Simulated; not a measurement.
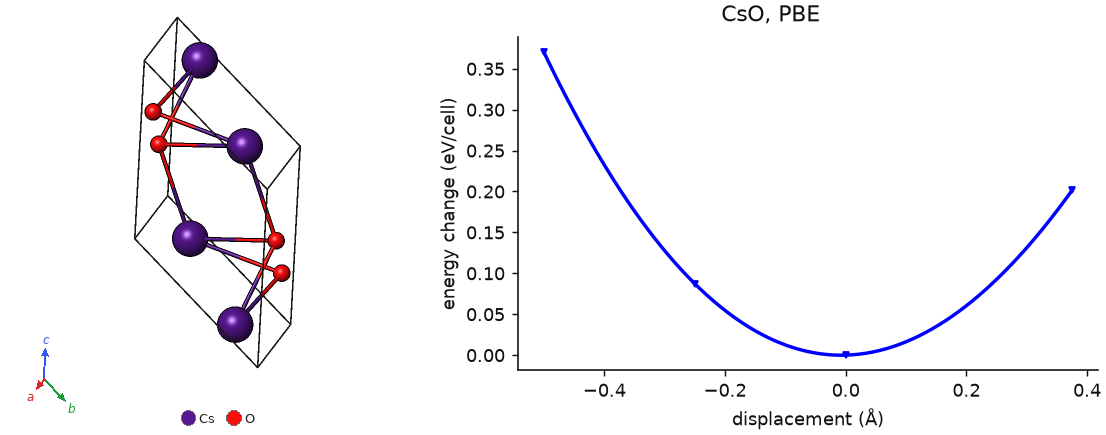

The picture above shows the energy change against displacement for CsO, space group Immm (No. 71). The cell is drawn beside the plot.

The given structure:
```yaml
crystal:
  lattice:
    - [-2.16100, 3.21500, 3.75850]
    - [2.16100, -3.21500, 3.75850]
    - [2.16100, 3.21500, -3.75850]
  atoms:
    - { symbol: Cs, position: [0.25000, 0.25000, 0.00000] }
    - { symbol: Cs, position: [0.75000, 0.75000, 0.00000] }
    - { symbol: O, position: [0.62000, 0.00000, 0.62000] }
    - { symbol: O, position: [0.38000, 0.00000, 0.38000] }
```

Calculation: all atoms of one element of a crystal moved along a line, all else fixed, by plane-wave density functional theory with PAW datasets, free energies less that of the undisturbed cell, pressure positive in compression; scalar-relativistic. Level: PBE, no spin polarisation.

- wave cutoff: 420 eV
- k mesh: 8×8×8
- occupations: Gaussian
- smearing width: 0.05 eV
- k shift: (0, 0, 0) (mesh steps)
- start: as given
- moved element: Cs
- direction: (0, 0, 1) (Cartesian unit vector)

From this curve and the settings, what does the calculation give for the force along the direction (sum over moved atoms), pressure and gap on the k mesh at the same points?

The force along the direction (sum over moved atoms) falls from 1.58 eV/Å at displacement −0.500 Å to −1.12 eV/Å at 0.375 Å, and changes sign near 0.00 Å. The pressure goes from 2.936 GPa at displacement −0.500 Å to 1.917 GPa at 0.375 Å, not monotonically, with a low of 0.612 GPa at 0.000 Å. The gap on the k mesh stays open and runs from 2.028 eV at displacement −0.500 Å to 1.938 eV at 0.375 Å, with its least value, 1.818 eV, at 0.000 Å.

```tsv
displacement (Å)	force along the direction (sum over moved atoms) (eV/Å)	pressure (GPa)	gap on the k mesh (eV)
-0.500	1.58	2.936	2.028
-0.250	0.71	1.191	1.872
0.000	0.00	0.612	1.818
0.375	-1.12	1.917	1.938
```

Keep in mind: reference crystal is not relaxed.

Time and hardware: 4 of the runs behind this (PBE single point; inputs of 4 atoms) took 12 to 18 s of wall time each, on one thread (processor not recorded). The program was a development build.
